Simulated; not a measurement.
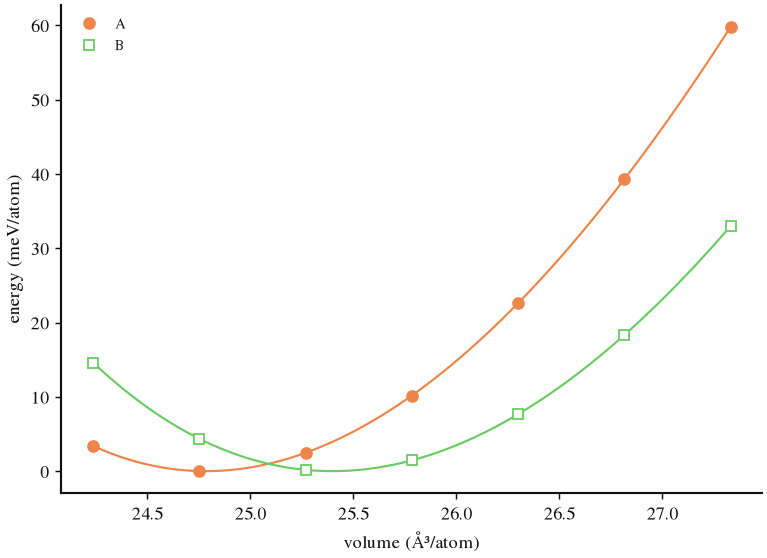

The figure compares two calculations of the energy against volume, each curve from its own zero. The first is for ZrSe₂, space group P-3m1 (No. 164).

The cell holds 3 atoms.

Calculation: all-electron LAPW DFT, no spin polarisation; energies at scaled volumes of the given cell, shape and fractions fixed, counted from the fit's minimum, third-order Birch-Murnaghan fit. Level: LDA.

- k mesh: 8×8×5
- occupations: Fermi–Dirac
- smearing width: 0.05 eV
- potentials: all electron LAPW, scalar relativistic
- program settings: basis error eV/atom 0.002

In the second, the level changes from LDA to PBEsol.

### Which of A and B is the second calculation, and what did the change do?

B. The equilibrium volume rises from 24.78 to 25.40 Å³/atom (+2.5 %) and the bulk modulus falls from 86.5 to 81.4 GPa (−5.9 %).

For both, limits of the calculation: the atomic fractions, and in a volume scan the shape, are frozen while scaling, which makes layered, chain and framework solids too stiff.

V0 and the bulk modulus come from third-order Birch–Murnaghan fits.

Wall time of the runs with 3 atoms in the input: LDA equation of state, 1.8 min; PBEsol equation of state, 1.9 min. They ran on 2 threads of Intel Xeon Platinum 8375C (Ice Lake). This isn't a like-for-like benchmark. The hosts were shared, so the times are rough. The program was a development build.
